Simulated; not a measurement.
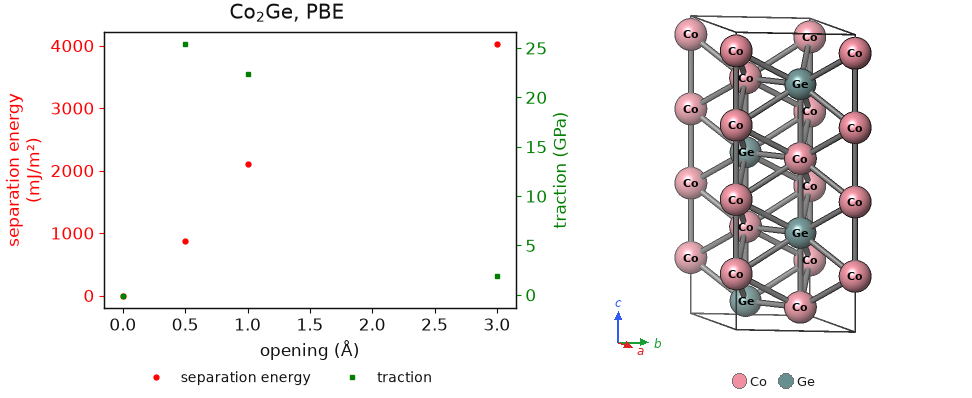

Plotted: separation energy and traction against opening for Co₂Ge, space group P6_3/mmc (No. 194). The cell is drawn beside the plot.

Structure:
```xyz
12
Lattice="-3.9993 0.0000 0.0000 -1.9996 -3.4635 0.0000 0.0000 0.0000 10.0160" Properties=species:S:1:pos:R:3 pbc="T T T"
Co   -3.9993   -2.3090    0.6260
Co   -3.9993   -2.3090    5.6340
Co   -5.9989   -3.4635    1.8780
Co   -5.9989   -3.4635    6.8860
Co   -5.9989   -3.4635    9.3900
Co   -5.9989   -3.4635    4.3820
Co   -1.9996   -1.1545    3.1300
Co   -1.9996   -1.1545    8.1380
Ge   -1.9996   -1.1545    0.6260
Ge   -1.9996   -1.1545    5.6340
Ge   -3.9993   -2.3090    3.1300
Ge   -3.9993   -2.3090    8.1380
```

How it was computed, with an electronic-structure code: rigid opening of a crystal across a plane by lengthening cell vector c along the normal, one cut a cell, unrelaxed, by plane-wave density functional theory with PAW datasets, free energies less that of the undisturbed cell; scalar-relativistic. Level: PBE, no spin polarisation.

wave cutoff 420 eV; k mesh 13×13×5; occupations Gaussian; smearing width 0.15 eV; k shift (0, 0, 0) (mesh steps); start relaxed; height of the cut 0 (fraction of cell vector c).

How does the separation energy vary with opening?

It rises from 0.0 mJ/m² at opening 0.0 Å to 4018.6 mJ/m² at 3.0 Å.

What does the traction do across the range?

It goes from −0.07 GPa at opening 0.0 Å to 1.89 GPa at 3.0 Å, not monotonically, with a high of 25.36 GPa at 0.5 Å.

Limits of the calculation: no spin polarisation, a magnetic state may lie lower.

Run times: 4 of the runs behind this (PBE single point; inputs of 12 atoms) took 50 s to 2.9 min of wall time each, on 2 threads of Arm Neoverse V1. Launch command: `dft run input.yaml --threads 2 --pin off --max-ram 5120MiB --backend cpu --events-out ev --progress --plain --runs-dir out`. The hosts were shared, so the times are rough. The program was a development build.
